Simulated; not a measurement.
Input file:

```
crystal:
  lattice:
    - [4.8275356946, 2.7871790329, 5.2431089265]
    - [-4.8275356947, 2.7871790328, 5.2431089265]
    - [1.0e-10, -5.5743580657, 5.2431089265]
  atoms:
    - { symbol: Si, position: [0.3886005034, 0.3886005034, 0.7219338368], spin: 0.2 }
    - { symbol: Ga, position: [0.3886005034, 0.7219338368, 0.3886005034] }
    - { symbol: Ga, position: [0.7219338368, 0.0552671701, 0.7219338368] }
    - { symbol: Ga, position: [0.3886005034, 0.0552671701, 0.0552671701] }
    - { symbol: Ga, position: [0.7219338368, 0.3886005034, 0.3886005034] }
    - { symbol: Ga, position: [0.0552671701, 0.7219338368, 0.7219338368] }
    - { symbol: Ga, position: [0.7219338368, 0.7219338368, 0.0552671701] }
    - { symbol: Ga, position: [0.0552671701, 0.0552671701, 0.3886005034] }
    - { symbol: Ga, position: [0.0552671701, 0.3886005034, 0.0552671701] }
    - { symbol: Ga, position: [0.444156059, 0.7774893923, 0.7774893923] }
    - { symbol: Ga, position: [0.444156059, 0.1108227256, 0.444156059] }
    - { symbol: Ga, position: [0.7774893923, 0.444156059, 0.7774893923] }
    - { symbol: Ga, position: [0.444156059, 0.444156059, 0.1108227256] }
    - { symbol: Ga, position: [0.7774893923, 0.7774893923, 0.444156059] }
    - { symbol: Ga, position: [0.1108227256, 0.1108227256, 0.7774893923] }
    - { symbol: Ga, position: [0.7774893923, 0.1108227256, 0.1108227256] }
    - { symbol: Ga, position: [0.1108227256, 0.444156059, 0.444156059] }
    - { symbol: Ga, position: [0.1108227256, 0.7774893923, 0.1108227256] }
    - { symbol: "N", position: [0.5141772744, 0.5141772744, 0.8475106077], spin: 0.2 }
    - { symbol: "N", position: [0.5141772744, 0.8475106077, 0.5141772744] }
    - { symbol: "N", position: [0.8475106077, 0.180843941, 0.8475106077] }
    - { symbol: "N", position: [0.5141772744, 0.180843941, 0.180843941] }
    - { symbol: "N", position: [0.8475106077, 0.5141772744, 0.5141772744] }
    - { symbol: "N", position: [0.180843941, 0.8475106077, 0.8475106077] }
    - { symbol: "N", position: [0.8475106077, 0.8475106077, 0.180843941] }
    - { symbol: "N", position: [0.180843941, 0.180843941, 0.5141772744] }
    - { symbol: "N", position: [0.180843941, 0.5141772744, 0.180843941] }
    - { symbol: "N", position: [0.2363994966, 0.5697328299, 0.5697328299], spin: 0.2 }
    - { symbol: "N", position: [0.2363994966, 0.9030661632, 0.2363994966] }
    - { symbol: "N", position: [0.5697328299, 0.2363994966, 0.5697328299], spin: 0.2 }
    - { symbol: "N", position: [0.2363994966, 0.2363994966, 0.9030661632], spin: 0.2 }
    - { symbol: "N", position: [0.5697328299, 0.5697328299, 0.2363994966] }
    - { symbol: "N", position: [0.9030661632, 0.9030661632, 0.5697328299] }
    - { symbol: "N", position: [0.5697328299, 0.9030661632, 0.9030661632] }
    - { symbol: "N", position: [0.9030661632, 0.2363994966, 0.2363994966] }
    - { symbol: "N", position: [0.9030661632, 0.5697328299, 0.9030661632] }
  host:
    lattice:
      - [3.2183571298, 0.0, 0.0]
      - [-1.6091785649, 2.7871790328, 0.0]
      - [0.0, 0.0, 5.2431089265]
    atoms:
      - { symbol: Ga, position: [0.6666666667, 0.3333333333, 0.4991348436] }
      - { symbol: Ga, position: [0.3333333333, 0.6666666667, 0.9991348436] }
      - { symbol: "N", position: [0.6666666667, 0.3333333333, 0.8758651564] }
      - { symbol: "N", position: [0.3333333333, 0.6666666667, 0.3758651564] }
basis:
  ecutwfc: 420
  xc_grid: 2
kpoints:
  mp_grid: { grid: [2, 2, 2], shift: [0.5, 0.5, 0.5] }
hamiltonian:
  xc: pbe
scf:
  occupations: { method: gaussian, width: 0.02 }
  lower_state_search: "off"
output:
  forces: true
  stress: false
  eigenvalues: true
  populations: true
  charged_corrections:
    defect_position: [0.3886005, 0.3886005, 0.72193384]
    epsilon: [[10.491, 0.0, 0.0], [0.0, 10.491, 0.0], [0.0, 0.0, 11.6882]]
  write_density: true
  write_potential: true
  elf: true
  volumetric_format: npy
magnetization:
  spin_polarized: true
relax:
  adjacent_minimum: "off"
  f_tol: 0.03
  max_steps: 40
```

Launched as:

```sh
dft run input.yaml --threads 8 --pin off --max-ram 16384MiB --backend cpu --events-out ev --progress --plain --runs-dir out
```

The fields are those of the run's last geometry, not of the input's.

Spin-polarised.

Theory: DFT PBE, scalar-relativistic, plane waves, PAW.

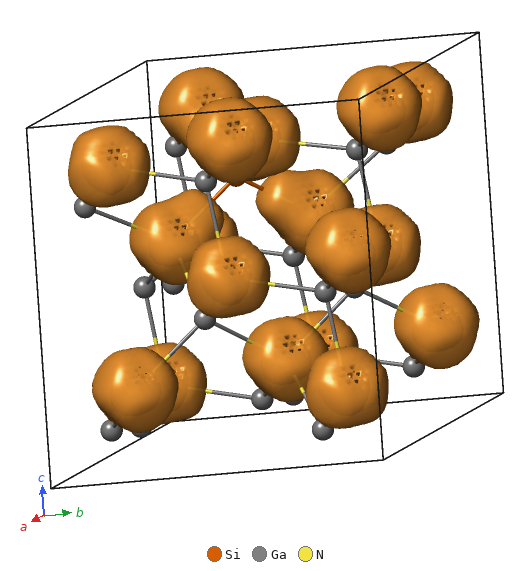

Ga17SiN18 (cell with a defect). Isosurface of the ELF at 0.75 (orange), seen slightly off an axis. Core shells and regions of very low density are left out. Sticks mark near contacts.

In a PAW calculation such maps are meaningful between the atoms, not at the nuclei.

Question: What do the ELF domains correspond to?

Answer: The surface consists of four regions on N in which the atom's valence shell and bonds are merged and 14 regions wrapped around N (the valence shell of each), counted in one cell of 36 atoms. Regions shared between cells count once.

Values along the shortest contacts:
Si–N (1.80 Å): the ELF peaks at about 0.90 between the atoms. Ga–N (1.95 Å): the ELF peaks at about 0.85 in the valence shell of N, 0.7 Å from its nucleus, and is about 0.50 at the midpoint.

Run time: the PBE relaxation behind this (36 atoms in its input) took 78 s on 8 threads of Arm Neoverse V1, with a peak memory of 1.9 GiB. The machine was shared, and the program was a development build.
